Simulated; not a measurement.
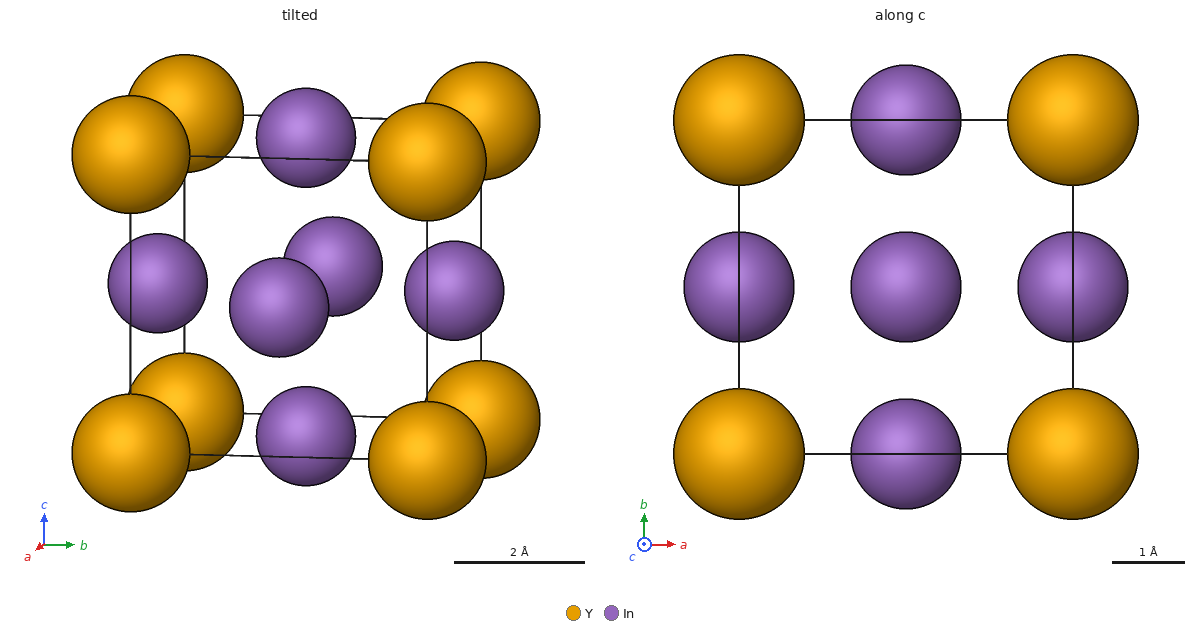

This spheres-only model is shown slightly off an axis and along the c axis. One conventional unit cell is framed, with atoms on its boundary repeated.

YIn$_{3}$, Cu₃Au (L1₂) type, space group Pm-3m (No. 221), a = 4.652 Å, b = 4.652 Å, c = 4.652 Å, α = 90.00°, β = 90.00°, γ = 90.00°. The model was built from a structure as deposited in the Crystallography Open Database. Earlier steps of the study may have refined or changed the cell and positions. It went into a calculation with the program.

This one geometry was computed with an electronic-structure code (DFT, plane waves, PAW) at four levels of theory: PBE with spin-orbit coupling, PBE, r2SCAN and LDA.

Question: Which level gives the highest pressure at this volume, and what does that say about its equilibrium volume?

Answer: Highest: PBE with spin-orbit coupling (-0.1 GPa) and PBE (0.0 GPa), which points to the largest equilibrium volume. Lowest, with the smallest volume: LDA (-5.2 GPa). Levels within 0.5 GPa of each other can't be told apart.

Question: How does the band gap change with the level of theory?

Answer: All levels give a metal.

Question: Collect the results in a table.

Answer:
| level | cutoff (eV) | k-mesh of the run's cell | gap (eV) | pressure (GPa) |
| --- | --- | --- | --- | --- |
| PBE with spin-orbit coupling | 420 | 10×10×10 | metal | -0.1 |
| PBE | 420 | 10×10×10 | metal | 0.0 |
| r2SCAN | 500 | 10×10×10 | metal | -1.4 |
| LDA | 420 | 10×10×10 | metal | -5.2 |

Gaps are taken on the k-mesh, the band path or extra points of each run.

Wall times with 4 atoms in the input: PBE single point, 35 s; LDA single point, 37 s; r2SCAN single point, 60 s; PBE single point with spin-orbit coupling, 95 s. They ran on one thread of Intel Xeon Platinum 8488C (Sapphire Rapids). Launch command: `dft run input.yaml --threads 1 --pin off --max-ram 2560MiB --backend cpu --events-out ev --progress --plain --runs-dir out`. The times give a sense of scale, and aren't a controlled comparison. The hosts were shared with other jobs. The program was a development build.
